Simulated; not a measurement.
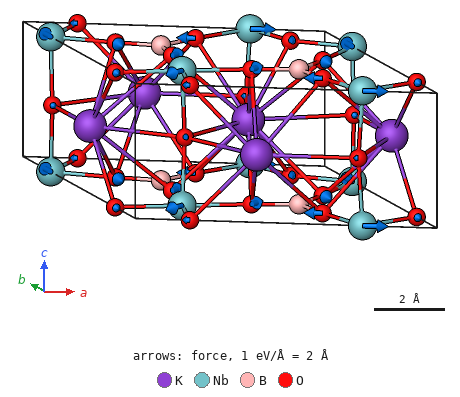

Starting geometry of solid K₃Nb₃B₂O₁₂ (set up in P-62m) with the computed forces as blue arrows. The picture is a ball-and-stick view of the cell of the calculation, seen slightly off an axis.

All numbers below come from DFT, PBE, plane-wave PAW, default files, scalar-relativistic. Settings: plane-wave cutoff 420 eV; k-point mesh 3 × 3 × 5; occupations fermi dirac; smearing width 0.02 eV; no spin polarisation; atoms relaxed in a fixed cell; force threshold 0.02 eV/Å; at most 60 steps.

**What follows when this structure is relaxed?**

It isn't relaxed: the largest force vector, on Nb atoms, is 0.39 eV/Å. The final displacements follow the starting forces only in part (cosine between the two patterns 0.56). After 4 accepted moves (5 points after the start) the energy has fallen by 55.0 meV per cell of the calculation. Largest force component: 0.39 eV/Å at the start, 0.013 eV/Å at the end. 1 step only repeated the SCF at the same geometry. The largest moves, 0.079 Å, are those of O atoms. By element the largest moves are O 0.079 Å, K 0.003 Å, Nb 0.002 Å. B stays in place. The lattice vectors keep their values. Some distances before and after: K–O 3.112 → 3.173 Å, K–O 2.998 → 2.939 Å, Nb–O 2.008 → 2.018 Å. Bond angles that change, for instance: Nb–O–B 174.9° → 169.4°, O–Nb–O 93.3° → 89.0°, K–O–B 91.8° → 94.4°. The space group stays P-62m (No. 189). The run took of the order of 2.3 core-minutes on a shared host.
